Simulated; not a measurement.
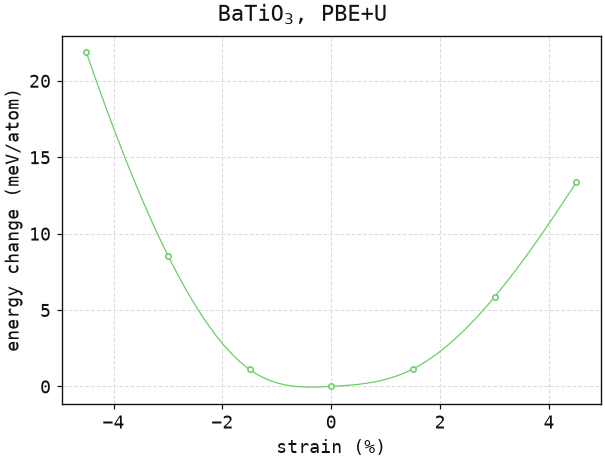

The figure shows the energy change against strain for BaTiO₃, space group R3m (No. 160).

Starting cell:
```
CELL_PARAMETERS angstrom
2.86052 1.65152 2.34621
-2.86052 1.65152 2.34621
0.00000 -3.30305 2.34621
ATOMIC_POSITIONS crystal
Ba 0.00117 0.00117 0.00117
Ti 0.51128 0.51128 0.51128
O 0.48879 0.98107 0.48879
O 0.48879 0.48879 0.98107
O 0.98107 0.48879 0.48879
```

Method: energy, stress and cell of a relaxed crystal along a series of strains, atoms and what the cell freedom names relaxed within the symmetry; plane waves with PAW datasets, Γ-centred k mesh; energies extrapolated to zero smearing. Level: PBE+U, no spin polarisation. Hubbard U_eff: Ti d 4 eV.

- wave cutoff: 420 eV
- k mesh: 6×6×6
- occupations: Gaussian
- smearing width: 0.02 eV
- strain kind: biaxial in the ab plane
- cell freedom: length and tilt of c free

From this curve and the settings, what does the calculation give for the band gap, volume change and c/a at the same points?

The band gap stays open and runs from 2.389 eV at strain −4.5 % to 2.915 eV at 4.5 %, with its least value, 2.283 eV, at −1.5 %. The volume change goes from 3.90 % at strain −4.5 % to 5.27 % at 4.5 %, not monotonically, with a low of −0.28 % at −1.5 %. The c/a falls from 1.1929 at strain −4.5 % to 0.9225 at 4.5 %.

```json
{"strain (%)": "-4.5", "band gap (eV)": "2.389", "volume change (%)": "3.90", "c/a": "1.1929"}
{"strain (%)": "-3.0", "band gap (eV)": "2.327", "volume change (%)": "0.11", "c/a": "1.0969"}
{"strain (%)": "-1.5", "band gap (eV)": "2.283", "volume change (%)": "-0.28", "c/a": "1.0434"}
{"strain (%)": "0.0", "band gap (eV)": "2.645", "volume change (%)": "0.00", "c/a": "1.0000"}
{"strain (%)": "1.5", "band gap (eV)": "2.615", "volume change (%)": "1.27", "c/a": "0.9685"}
{"strain (%)": "3.0", "band gap (eV)": "2.765", "volume change (%)": "3.28", "c/a": "0.9452"}
{"strain (%)": "4.5", "band gap (eV)": "2.915", "volume change (%)": "5.27", "c/a": "0.9225"}
```

Wall times with 5 atoms in the input: PBE+U single point, 9.6 s on one thread of Arm Neoverse V1; PBE+U cell relaxation (6 runs), 2.1 to 4.6 min each on one thread of Arm Neoverse V2. Launch command: `dft run input.yaml --threads 1 --pin off --max-ram 2560MiB --backend cpu --events-out ev --progress --plain --runs-dir out`. The times give a sense of scale, and aren't a controlled comparison. The hosts were shared, and the program was a development build.
